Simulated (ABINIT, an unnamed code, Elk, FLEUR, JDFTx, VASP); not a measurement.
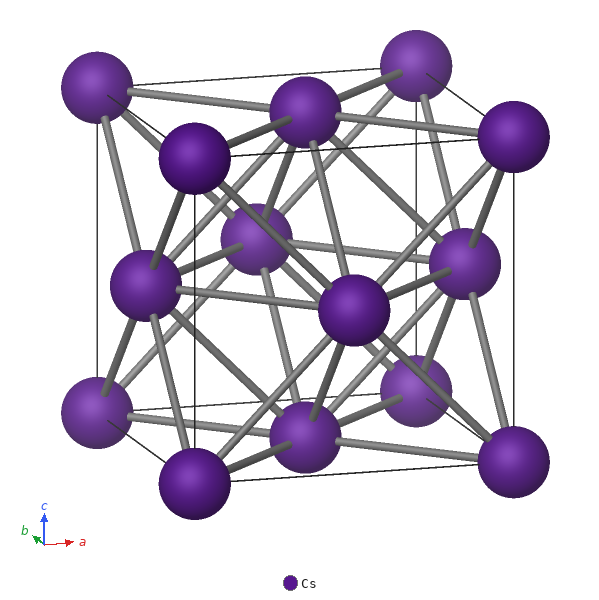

Cs, face-centred cubic (Cu type), space group Fm-3m (No. 225), a = 7.897 Å, b = 7.897 Å, c = 7.897 Å, α = 90.00°, β = 90.00°, γ = 90.00° (123.10 Å³/atom). The image is a ball-and-stick drawing of a crystal, viewed slightly off an axis. The frame is the conventional unit cell; atoms at its boundary are shown with their periodic copies. The cell is a structure listed in the Materials Project. This isn't the form of Cs at room conditions, which is bcc.

The cell was scaled uniformly, at fixed shape and fractional positions, in six programs or potential sets. Alike in all runs: functional PBE; k mesh 6 × 6 × 6 on the run's cell of 1 atom; occupations fermi-dirac, width 0.05 eV; no spin polarisation; no spin-orbit coupling.

Energies from JDFTx (PseudoDojo 0.5 standard):

| volume (Å³/atom) | E − E(lowest point) (meV/atom) |
| --- | --- |
| 115.718 | 0.44 |
| 118.180 | 0.00 |
| 120.642 | 0.20 |
| 123.104 | 0.97 |
| 125.566 | 2.27 |
| 128.028 | 4.04 |
| 130.490 | 6.25 |

Q: Fit a third-order Birch-Murnaghan equation of state to these points.

A: V0 = 118.61 Å³/atom (a0 = 7.799 Å), B0 = 2.0 GPa and B0′ = 3.6. V0 lies 3.6 % below the volume of the cell as given.

The same fit in all programs:

| program | V0 (Å³/atom) | a0 (Å) | B0 (GPa) | B0′ |
| --- | --- | --- | --- | --- |
| JDFTx (PseudoDojo 0.5 standard) | 118.61 | 7.799 | 2.0 | 3.6 |
| ABINIT (JTH PAW PBE v2.0) | 119.25 | 7.813 | 2.0 | 4.6 |
| FLEUR (all-electron) | ? | ? | ? | ? |
| VASP (PBE potentials, release 64 Cs_sv) | 118.73 | 7.802 | 1.9 | 3.4 |
| unnamed code (unnamed-code PAW soft_1) | 118.66 | 7.800 | 1.9 | 3.6 |
| Elk (all-electron) | 118.68 | 7.801 | 2.0 | 3.8 |

Q: Estimate the row of FLEUR (all-electron).

A: V0 = 118.69 Å³/atom, a0 = 7.801 Å, B0 = 1.9 GPa and B0′ = 3.5. The other rows span 118.61 to 119.25 Å³/atom and 1.9 to 2.0 GPa.

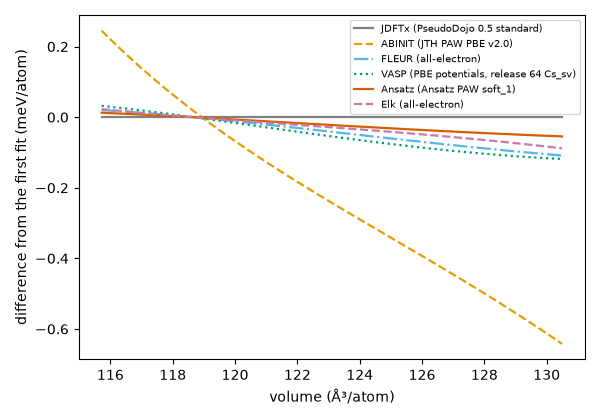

Each fitted curve, counted from its own minimum, less that of JDFTx (PseudoDojo 0.5 standard). With one functional throughout, the spread comes from potentials, basis sets and numerical settings; B0′ is uncertain by a few tenths over so narrow a range. That of ABINIT (JTH PAW PBE v2.0) lies further off, for reasons not traced.

Wall-clock times: PBE equation of state in the unnamed code, 9.3 s on one thread. The hosts were shared, so the times are rough. The unnamed code was a development build.
